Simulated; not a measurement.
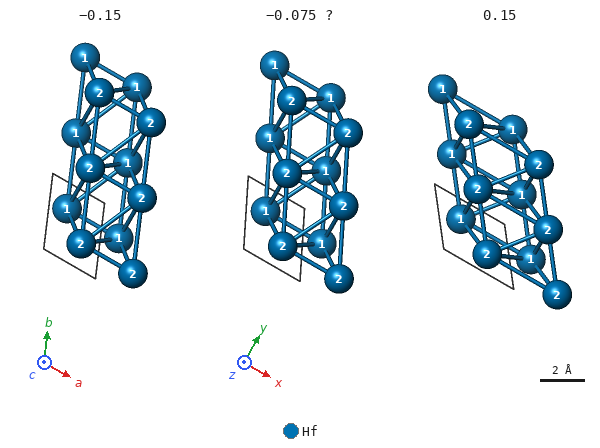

A scan of crystalline Hf (P6_3/mmc): the cell is strained along x and oppositely along y, with the atoms kept at their fractional coordinates. x, y and z are the Cartesian axes of the input. Style: ball-and-stick. Shown: the cell of the calculation, repeated 2 × 3 × 2 with one cell outlined, along the c axis.

Computed with DFT PBEsol, scalar-relativistic, plane waves, PAW. Set-up: plane-wave cutoff 420 eV; k-point mesh 18 × 18 × 10; occupations gaussian; smearing width 0.15 eV; no spin polarisation. Energies (free energies at the smearing named) are counted from the cell as listed in its source, which wasn't relaxed.

| strain | E − E(ref) (meV/atom) |
| --- | --- |
| −0.1500 | 325 |
| −0.1125 | 202 |
| −0.0750 | ? |
| −0.0375 | 25 |
| 0.0000 | 0 |
| 0.0375 | 23 |
| 0.0750 | 79 |
| 0.1125 | 144 |
| 0.1312 | 180 |
| 0.1500 | 217 |

Question: One row is withheld. What is its energy?

Answer: A straight line between the two neighbours gives 114 meV/atom. A cubic through the four nearest rows (−0.1500, −0.1125, −0.0375, 0.0000) gives, with Lagrange weights, (−0.1667)(325) + (0.6667)(202) + (0.6667)(25) + (−0.1667)(0) = 97 meV/atom. The calculation gives 97 meV/atom, so the cubic is right to the digits shown and the straight line 17 meV/atom too high, as the curve bends upwards here.

The whole profile:

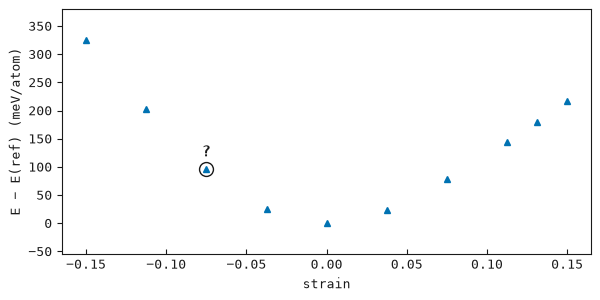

Run times: 10 of the runs behind this (PBEsol single point; inputs of 2 atoms) needed 12 to 36 s of wall time each (median 26 s), on one thread of Arm Neoverse V2. Launch command: `dft run input.yaml --threads 1 --pin off --max-ram 2560MiB --backend cpu --events-out ev --progress --plain --runs-dir out`. The hosts were shared, so the times are rough. The program was a development build.
